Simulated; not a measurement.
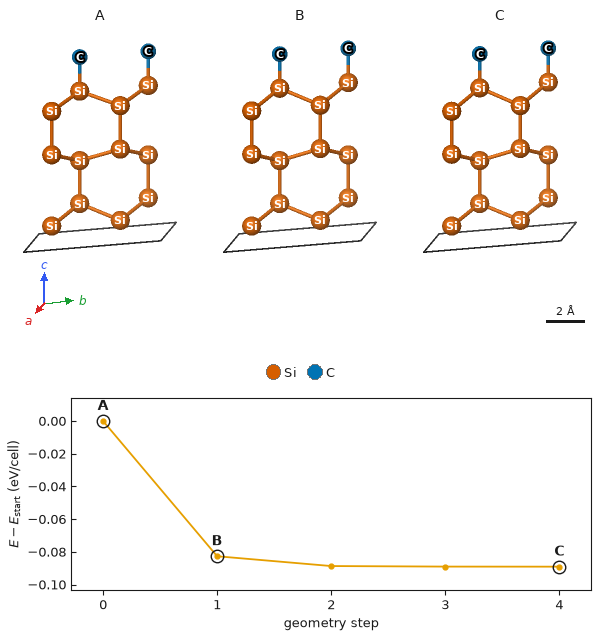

Frames of a constrained relaxation of a slab of composition Si₆C (cut from the P6_3/mmc phase), marked on the history of the run. The picture is a ball-and-stick view of the 1 × 2 repeat of the cell, outlined in the plane, without the vacuum, seen slightly off an axis.

Case: C put at a top Si site. The slab is the (0 0 1) face of Si with C on it. 3 atoms are held fixed.

Level of theory: DFT PBEsol, scalar-relativistic, plane waves, PAW. (plane-wave cutoff 420 eV; k-point mesh 9 × 9 × 1; occupations gaussian; smearing width 0.05 eV; collinear spin; dipole correction; atoms relaxed in a fixed cell; force threshold 0.03 eV/Å; at most 70 steps)

**What happens along the run?**

Over 4 geometry steps the energy falls by 89.0 meV per cell of the calculation. Largest force component left free by the constraints: 0.95 eV/Å at the start, 0.00075 eV/Å at the end. A Si atom moves most: 0.18 Å along the normal (+c). By element the largest moves are Si 0.18 Å, C 0.17 Å. The lattice vectors keep their values. Near-neighbour distances that change, for instance: Si–Si 2.308 → 2.365 Å, Si–Si 2.393 → 2.365 Å, Si–Si 2.336 → 2.347 Å, C–Si 1.880 → 1.872 Å. Bond angles that change, for instance: Si–Si–C 106.9° → 111.0°, Si–Si–Si 106.9° → 111.0°, Si–Si–Si 111.9° → 107.9°. From step 0 to 1: Si and C atoms move most (0.16 Å), energy −82.7 meV per cell of the calculation. From step 1 to 4: a Si atom moves most (0.02 Å), energy −6.4 meV per cell of the calculation.

Limits of the set-up: the periodic images lie only 3.8 Å apart, so the values are limited by the cell's size.

Cost: the PBEsol relaxation behind this (7 atoms in its input) took 2.5 min of wall time on 2 threads of Intel Xeon at 2.5 GHz (Skylake/Cascade Lake), with a peak memory of 0.63 GiB. The command was `dft run input.yaml --threads 2 --pin off --max-ram 5120MiB --backend cpu --events-out ev --progress --plain --runs-dir out`. The host was shared, so the time is rough. The program was a development build.
